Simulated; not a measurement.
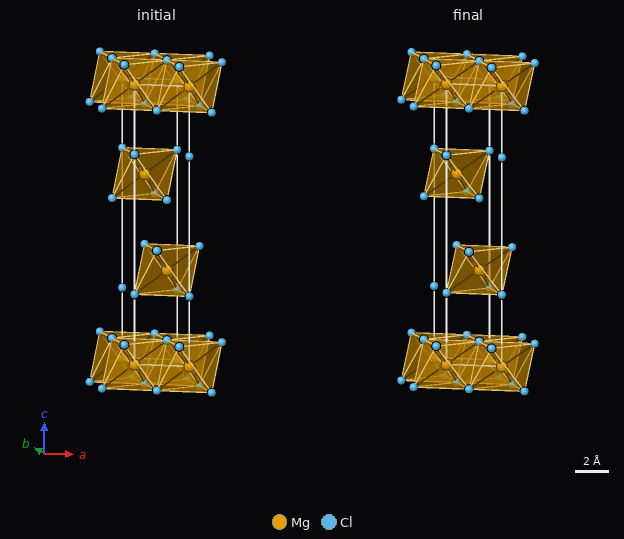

The structure of crystalline MgCl₂ (set up in R-3m) (coarse preliminary run) before (left) and after (right) a relaxation, at one scale.

Style: polyhedral. Shown: the conventional cell (3 times the calculation's cell), slightly off an axis. Lengths and directions refer to the drawn axes.

Computed with DFT PBE+D3(BJ), scalar-relativistic, plane waves, PAW.

Input file:
```yaml
crystal:
  lattice:
    - [-1.7980005733, -1.038076115, -5.863]
    - [0.0, 2.07615223, -5.863]
    - [1.7980005733, -1.038076115, -5.863]
  atoms:
    - { symbol: Mg, position: [0.0, 0.0, 0.0] }
    - { symbol: Cl, position: [0.75, 0.75, 0.75] }
    - { symbol: Cl, position: [0.25, 0.25, 0.25] }
basis:
  ecutwfc: 420
kpoints:
  mp_grid: { grid: [6, 6, 6] }
hamiltonian:
  xc: pbe
  dispersion: d3bj
scf:
  occupations: { method: gaussian, width: 0.1 }
output:
  forces: true
  stress: true
  eigenvalues: true
relax:
  adjacent_minimum: "off"
  f_tol: 0.05
  max_steps: 80
  cell: { stress_tol: 0.5 }
```

Question: Describe what moved and what it gained.

Answer: The largest moves relative to the cell, 0.091 Å, are those of Cl2 and Cl3. Cl2 goes along +c. Mg stays in place. The drawn cell changes as follows: a = b 3.596 → 3.630 Å (+0.9 %), c 17.589 → 17.628 Å (+0.2 %); the volume changes by +2.1 %. Among the contacts that change: Mg1–Cl2 2.541 → 2.508 Å. Bond angles that change, for instance: Cl2–Mg1–Cl2 90.1° → 92.7°, Mg1–Cl2–Mg1 90.1° → 92.7°, Cl2–Mg1–Cl3 89.9° → 87.3°. The space group stays R-3m (No. 166). After 3 accepted moves (4 points after the start) the energy has fallen by 52.1 meV per cell of the calculation. Largest force component: 0.61 eV/Å at the start, 0.027 eV/Å at the end. The pressure goes from −1.62 to −0.22 GPa. The SCF was repeated once at an unchanged geometry on a basis and grid sized afresh for the cell, which shifted the energy by less than 0.05 meV per cell of the calculation at most. The run took of the order of 6 core-seconds on a shared host.
